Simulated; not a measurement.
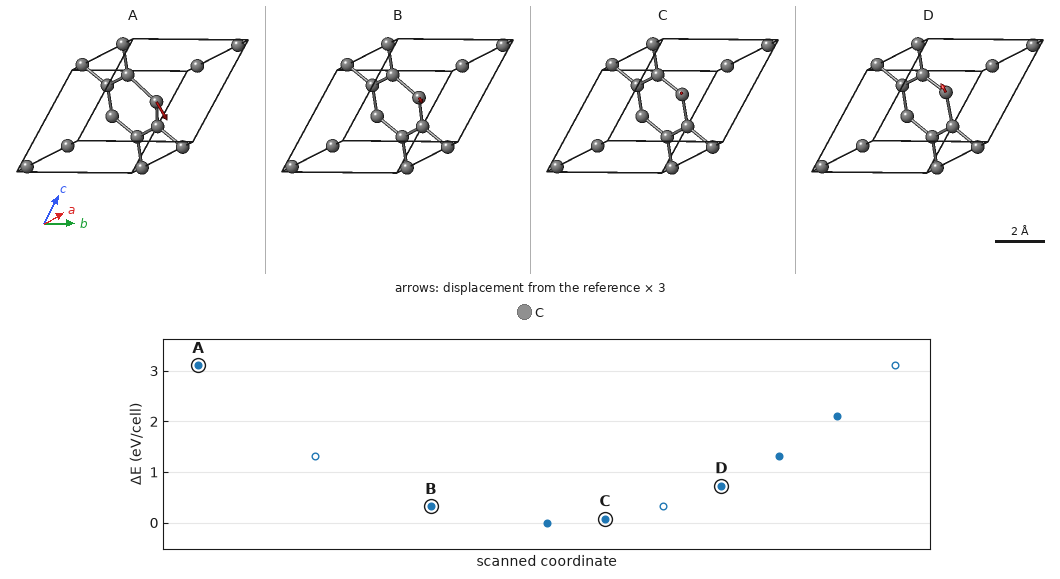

A scan of a crystal of C (Fmmm) along one coordinate. Hollow markers are points alike by symmetry, not computed again. A ball-and-stick model of the cell of the calculation, seen from a free direction. Red arrows: displacements from the reference.

All numbers below come from DFT r2SCAN, scalar-relativistic, plane waves, PAW. Set-up: plane-wave cutoff 500 eV; k-point mesh 8 × 8 × 8; occupations gaussian; smearing width 0.05 eV; no spin polarisation. Energies (free energies at the smearing named) are counted from the relaxed crystal.

Q: What is being scanned?

A: A C atom (one in each cell of 8 atoms) is moved towards the nearest copy of atom 2 (C) at 2.456 Å, all else fixed. In the frames the displacement is −0.30 Å (A), −0.10 Å (B), 0.05 Å (C), 0.15 Å (D). The lowest computed point lies at the displacement 0.00 Å (0.00 eV/cell). At the ends of the scan the energy is 3.11 eV/cell (−0.30 Å) and 3.11 eV/cell (0.30 Å). A fit over the points gives a curvature at zero of about 64 eV/Å². The well is symmetric. At the highest point the shortest interatomic distance is 1.17 Å, against 1.42 Å in the reference. The distortion takes the space group from Fmmm to Cm.

Time and hardware: 7 of the runs behind this (r2SCAN single point; inputs of 8 atoms) took 18 to 61 s of wall time each (median 54 s), on one thread of Intel Xeon at 2.7 GHz. Launch command: `dft run input.yaml --threads 1 --pin off --max-ram 2560MiB --backend cpu --events-out ev --progress --plain --runs-dir out`. The hosts were shared, and the program was a development build.
